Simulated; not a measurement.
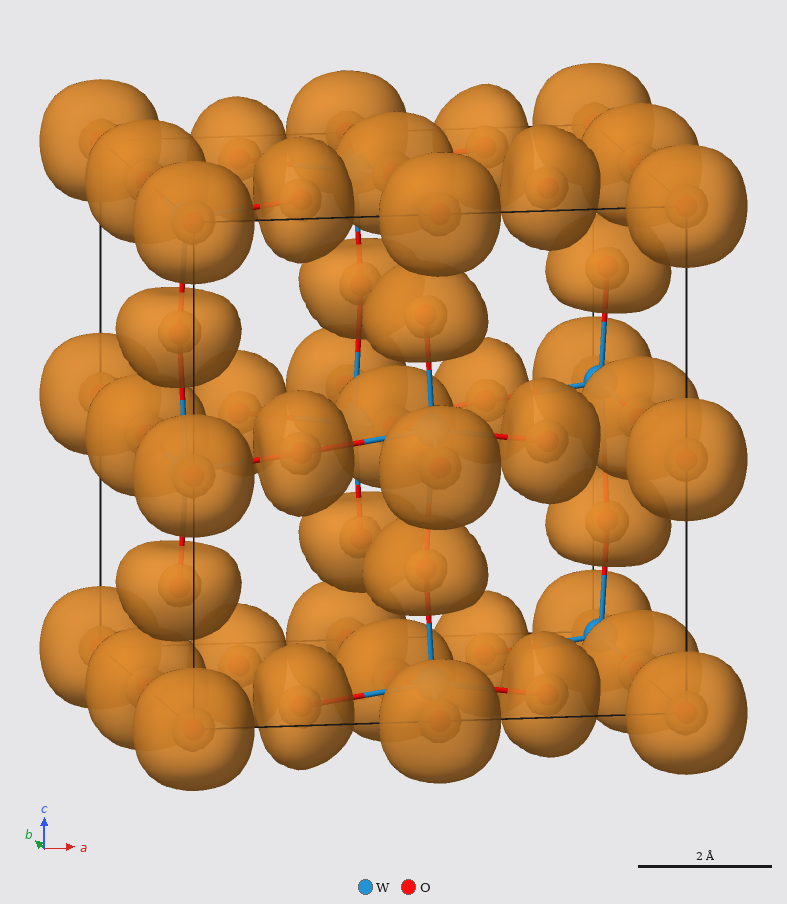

The picture shows: WO₃. Isosurface of the ELF at 0.65 (orange), seen slightly off an axis. Only the valence region is drawn (cores and ρ < 0.01 e/Å³ removed). Sticks mark near contacts.

Space group Pbcm (the run itself found Pnma); computed pressure about 11 GPa in this cell.

Level of theory: DFT, PBE, plane-wave PAW, default files, scalar-relativistic.

Core electrons are frozen (PAW), and the valence fields are smoothed inside the atomic spheres.

```cif
data_structure
_symmetry_space_group_name_H-M 'P 1'
_symmetry_Int_Tables_number 1
_cell_length_a 7.5700
_cell_length_b 7.3410
_cell_length_c 7.7540
_cell_angle_alpha 90.000
_cell_angle_beta 90.000
_cell_angle_gamma 90.000
_cell_volume 430.90
loop_
_atom_site_label
_atom_site_type_symbol
_atom_site_fract_x
_atom_site_fract_y
_atom_site_fract_z
_atom_site_occupancy
W1 W 0.03224 0.25000 0.46672 1
W2 W 0.46776 0.75000 0.96672 1
W3 W 0.53224 0.25000 0.03328 1
W4 W 0.96776 0.75000 0.53328 1
W5 W 0.03227 0.25000 0.96674 1
W6 W 0.46773 0.75000 0.46674 1
W7 W 0.53227 0.25000 0.53326 1
W8 W 0.96773 0.75000 0.03326 1
O1 O 0.01847 0.25000 0.73984 1
O2 O 0.48153 0.75000 0.23984 1
O3 O 0.51847 0.25000 0.76016 1
O4 O 0.98153 0.75000 0.26016 1
O5 O 0.00000 0.00000 0.00000 1
O6 O 0.50000 0.00000 0.50000 1
O7 O 0.50000 0.50000 0.50000 1
O8 O 0.00000 0.50000 0.00000 1
O9 O 0.00000 0.00000 0.50000 1
O10 O 0.50000 0.00000 0.00000 1
O11 O 0.50000 0.50000 0.00000 1
O12 O 0.00000 0.50000 0.50000 1
O13 O 0.01850 0.25000 0.23979 1
O14 O 0.48150 0.75000 0.73979 1
O15 O 0.51850 0.25000 0.26021 1
O16 O 0.98150 0.75000 0.76021 1
O17 O 0.26614 0.25000 0.99660 1
O18 O 0.23386 0.75000 0.49660 1
O19 O 0.76614 0.25000 0.50340 1
O20 O 0.73386 0.75000 0.00340 1
O21 O 0.26607 0.25000 0.49666 1
O22 O 0.23393 0.75000 0.99666 1
O23 O 0.76607 0.25000 0.00334 1
O24 O 0.73393 0.75000 0.50334 1
```

### Describe the localisation domains.

The surface consists of 24 regions wrapped around O (the valence shell of each), counted in one cell of 32 atoms. Regions shared between cells count once.

Values along some short contacts:
W–O (1.76 Å): the ELF peaks at about 0.80 in the valence shell of O, 0.5 Å from its nucleus, and drops to about 0.30 between the two atoms. W–O (1.87 Å): the ELF peaks at about 0.80 in the valence shell of O, 0.5 Å from its nucleus, and drops to about 0.25 between the two atoms.

### Metal or insulator at this level of theory?

It is gapped, with a Kohn–Sham gap of 1.3 eV at the computed k-points (the band edges may lie off the mesh, which would make the gap smaller).

The run behind this (32 atoms in its input) took 85 s of wall time on 4 threads of Intel Xeon Platinum 8259CL (Skylake/Cascade Lake). Launch command: `dft run input.yaml --threads 4 --pin off --max-ram 8192MiB --backend cpu --events-out ev --progress --plain --runs-dir out`. The host was shared, so the time is rough. The program was a development build.
